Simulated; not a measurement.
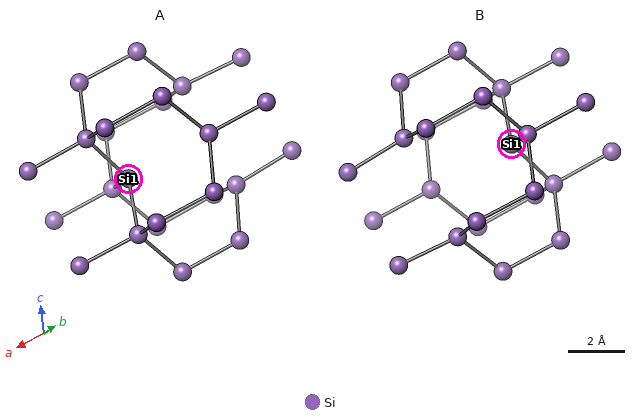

The two relaxed end points of a path for a defect cell of composition Si (cell charge +2) (31 atoms in the cell). The picture is a ball-and-stick view of the atoms within 4.9 Å of the middle of the path, seen from a free direction. The moving atom is ringed, with any periodic copies. Bonds to atoms that aren't drawn are left out.

Theory: DFT PBE, scalar-relativistic, plane waves, PAW.

Settings: plane-wave cutoff 420 eV; k-point mesh 2 × 2 × 2; Gaussian smearing 0.02 eV; 5 movable images; climbing image.

**What barrier does the band find between them, and by what path?**

The barrier is about 0.85 eV in both directions, with image 3 at the top; the ends have the same energy. A Si atom travels furthest, 2.58 Å from end to end, along −a, on a straight line. At the highest image its nearest neighbour (Si) is 2.86 Å away, against 2.35 Å at the start, and the surrounding atoms stand up to 0.18 Å off the mean of their end positions. Breaking: 3 Si–Si (2.35 → 4.04 Å). Forming: 3 Si–Si (4.04 → 2.35 Å). The band converged in 3 iterations, with a climbing image at the top.

Energies of the converged images:

```csv
image,path (Å),E (eV)
0,0.00,0.000
1,0.48,0.088
2,0.97,0.484
3,1.45,0.852
4,1.93,0.484
5,2.41,0.088
6,2.90,0.000
```

The geometry at the top of the path:

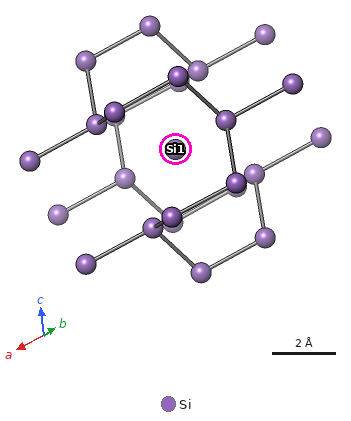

Limits of the set-up: the cell is charged, on a uniform background, and energies carry no finite-size correction.

The PBE path search behind this (31 atoms in its input) took 3.2 min on 8 threads of Intel Xeon at 2.5 GHz (Skylake/Cascade Lake), with a peak memory of 3.6 GiB. The command was `dft run input.yaml --threads 8 --pin off --max-ram 20480MiB --backend cpu --events-out ev --progress --plain --runs-dir out`. The host was shared with other jobs. The program was a development build.
